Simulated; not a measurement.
# Energy of GeS along an even scaling of the cell

System: GeS (4 atoms in the cell).
Method: Kohn-Sham DFT of a periodic cell, PBEsol, built-in PAW, no spin polarisation.

The 7 runs differ only in the geometry, by an even scaling of the cell at fixed fractional positions. The structure derives from a Materials Project entry.

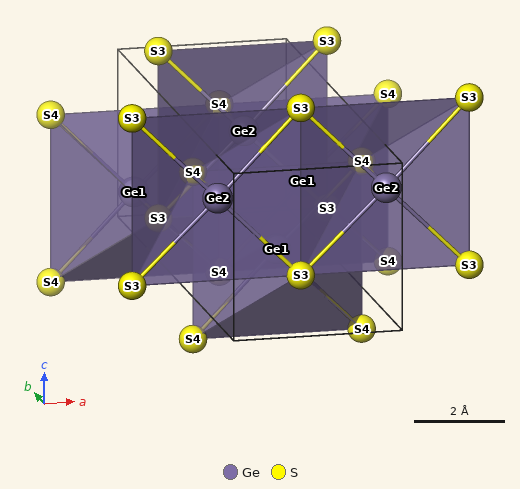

Figure 1. The structure of run 4 (polyhedral view of the cell 2 times as large as that of the calculation, set on its symmetry axes, seen slightly off an axis; polyhedra are completed across the faces of the cell; atoms are numbered from 1 in the order of the input).

## Input of run 4
```yaml
crystal:
  lattice:
    - [1.9341189539, -5.5289978241, 0.0]
    - [1.9341189539, 5.5289978241, 0.0]
    - [0.0, 0.0, 3.86175071]
  atoms:
    - { symbol: Ge, position: [0.13830015, 0.86169985, 0.25] }
    - { symbol: Ge, position: [0.86169985, 0.13830015, 0.75] }
    - { symbol: S, position: [0.35090328, 0.64909672, 0.25] }
    - { symbol: S, position: [0.64909672, 0.35090328, 0.75] }
hamiltonian:
  xc: pbesol
  pseudopotentials: { kind: paw }
kpoints:
  mp_grid: { grid: [7, 7, 7] }
scf:
  occupations: { method: fermi_dirac, width: 0.05 }
output:
  forces: true
  stress: true
  eigenvalues: true
```

Command:
```bash
dft run input.yaml --threads 2 --pin off --max-ram 5632MiB --backend cpu --events-out ev --progress --plain --runs-dir out
```

Lattice vectors (Å) and fractional positions of run 4:
```
   1.934119   -5.528998    0.000000
   1.934119    5.528998    0.000000
   0.000000    0.000000    3.861751
Ge  0.138300  0.861700  0.250000
Ge  0.861700  0.138300  0.750000
S   0.350903  0.649097  0.250000
S   0.649097  0.350903  0.750000
```

Run 5 differs from it as follows:
```diff
-    - [1.9341189539, -5.5289978241, 0.0]
-    - [1.9341189539, 5.5289978241, 0.0]
-    - [0.0, 0.0, 3.86175071]
+    - [1.946928062, -5.5656147708, 0.0]
+    - [1.946928062, 5.5656147708, 0.0]
+    - [0.0, 0.0, 3.8873259633]
```

## Results, with one run withheld

```tsv
run	volume per atom (Å³)	free energy per atom, from the lowest run given (meV)	pressure (GPa)	gap on the mesh (eV)
1	19.409	4.56	2.42	0.49
2	19.822	0.37	0.86	0.57
3	20.235	0.00	−0.55	0.64
4	20.648	3.09	−1.82	0.72
5	21.061	?	?	?
6	21.474	18.29	−4.00	0.85
7	21.887	29.83	−4.93	0.91
```

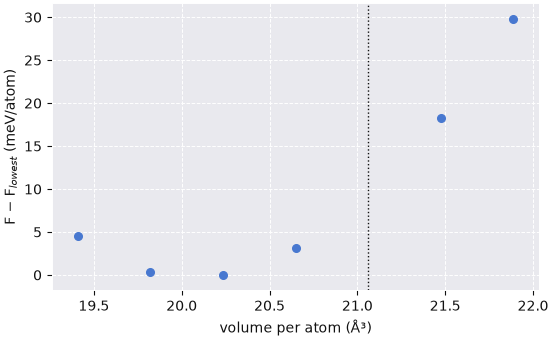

Figure 2. Free energy per atom of the runs given; the dotted line marks run 5.

Estimate the energy of run 5 from the others.

A cubic polynomial in V^(−2/3) (the Birch–Murnaghan form), fitted to the 6 runs given, misses them by under 0.01 meV per atom. With x = V^(−2/3) − 0.13329 Å⁻², it reads F = 2.0586 − 2208.8 x + 5.2028e+05 x² + 56609 x³ (meV per atom). At run 5 it gives 9.29 meV per atom, and the run itself gives 9.28. The slope of the fit gives a pressure −dF/dV of −2.97 GPa there, and the run prints −2.97 GPa. The fit has its minimum at 20.068 Å³ per atom, where V d²F/dV² gives 67.7 GPa. Cell shape and fractional positions are held, so this is the stiffness under even scaling; the relaxed bulk modulus wasn't computed and can be far lower in a crystal of layers, chains or molecules like this one. The gap on the mesh goes, without turning, from 0.49 eV in run 1 to 0.91 eV in run 7; run 5 has 0.78 eV. These are gaps of this functional on this mesh, which can miss the band edges; they aren't the measured gap.

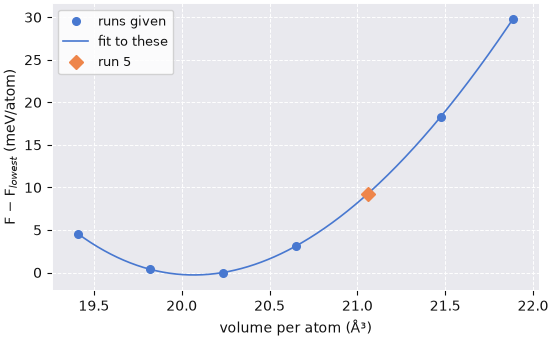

Figure 3. The fit and the withheld run.

## Output, shortened to warnings, some set-up lines, iterations and results (run 5)
```
Basis set: ecut = 420 eV, 1661 PW (Γ), exchange–correlation on 80×80×54 points (8 copies of the dense FFT grid, shifted against one another)
Symmetry: 8 space group operations
k-points: 64 of 343
Initial density: superposition of atomic densities (neutral atoms: chi_scale 0, normalization atom), corrected by the library's trained network
[...]
SCF iter   1: F=—  HF=-10277.812113 eV  |F-HF|=—  |Δ(HF+E_count)|=         —  Δρ=3.80e-3  dr2=1.96e-2  ethr=1.77e-3  ⟨swp⟩=5.4  Hψ=6645  notcnv=0
SCF iter   2: F=—  HF=-10277.806189 eV  |F-HF|=—  |Δ(HF+E_count)|=   5.92e-3  Δρ=1.47e-3  dr2=2.17e-3  ethr=4.89e-5  ⟨swp⟩=2.1  Hψ=2398  notcnv=0
SCF iter   3: F=—  HF=-10277.805983 eV  |F-HF|=—  |Δ(HF+E_count)|=   2.07e-4  Δρ=5.04e-4  dr2=2.08e-4  ethr=5.41e-6  ⟨swp⟩=2.0  Hψ=2757  notcnv=0
SCF iter   4: F=—  HF=-10277.805980 eV  |F-HF|=—  |Δ(HF+E_count)|=   3.25e-6  Δρ=2.21e-4  dr2=4.68e-5  ethr=5.20e-7  ⟨swp⟩=2.5  Hψ=2723  notcnv=0
SCF iter   5: F=—  HF=-10277.806007 eV  |F-HF|=—  |Δ(HF+E_count)|=   2.76e-5  Δρ=4.66e-5  dr2=1.81e-6  ethr=1.17e-7  ⟨swp⟩=2.0  Hψ=2809  notcnv=0
SCF iter   6: F=—  HF=-10277.806008 eV  |F-HF|=—  |Δ(HF+E_count)|=   1.11e-6  Δρ=1.20e-5  dr2=1.11e-7  ethr=4.53e-9  ⟨swp⟩=2.9  Hψ=2785  notcnv=0
SCF iter   7: F=-10277.806008 eV  HF=-10277.806008 eV  |F-HF|=6.60e-10  |Δ(HF+E_count)|=   7.63e-8  Δρ=2.78e-6  dr2=4.55e-9  ethr=2.50e-10  ⟨swp⟩=4.1  Hψ=5016  notcnv=0
SCF 1 converged in 7 iterations: F = -10277.806008 eV  dr2 = 4.55e-9
SCF converged after 7 iterations
Free energy (F): -10277.806008 eV
Harris-Foulkes:  -10277.806008 eV  (|F-HF|=6.60e-10)
Internal energy: -10277.806000 eV  (E = F + TS)
E sigma→0 (E₀):  -10277.806004 eV
Entropy (-TS):   -0.000009 eV (-0.002 meV/atom)
Fermi energy:    7.466095 eV
--- Per-component energies (eV) ---
  E_band       = -315.587923
  E_kinetic    = 429.437798
  E_local      = -5201.374571  (includes V_loc(G=0)·N_el)
  E_nonlocal   = 887.980798
  E_hartree    = 2243.077596
  E_xc         = -340.566648
  E_vxc        = -301.657623  (∫ρ·V_xc dr)
  E_paw        = -5115.545028  (= ΣΔE_a)
  E_vpaw       = -616.126037  (= ΣTr[D̂ρ^β])
  E_aug_tail   = 0.000639  (compensation charges beyond the density's cutoff)
  E_ewald      = -3182.776355
  E_core_change = 1.959771  (= ΣΔE_core)
  E_smearing   = -0.000009  (= −TS)
  E_closure    = -0.000000  (closes the sum)
  Σ components = -10277.806008   (vs F -10277.806008, Δ=0.00e0)
--- Forces (eV/Å), atoms counted from 1 ---
  atom   1  Ge    -0.00000000    -0.03976725     0.00000000
  atom   2  Ge     0.00000000     0.03976725     0.00000000
  atom   3  S      0.00000000    -0.04907338     0.00000000
  atom   4  S     -0.00000000     0.04907338     0.00000000
  max |Σ_I F_I| component: 1.39e-17 eV/Å
--- Stress (GPa, compression-positive) ---
       -3.432186      -0.000000       0.000000
       -0.000000      -2.118685       0.000000
        0.000000       0.000000      -3.352263
  P = ⅓ Tr σ = -2.9677 GPa (-29.677 kbar)
```
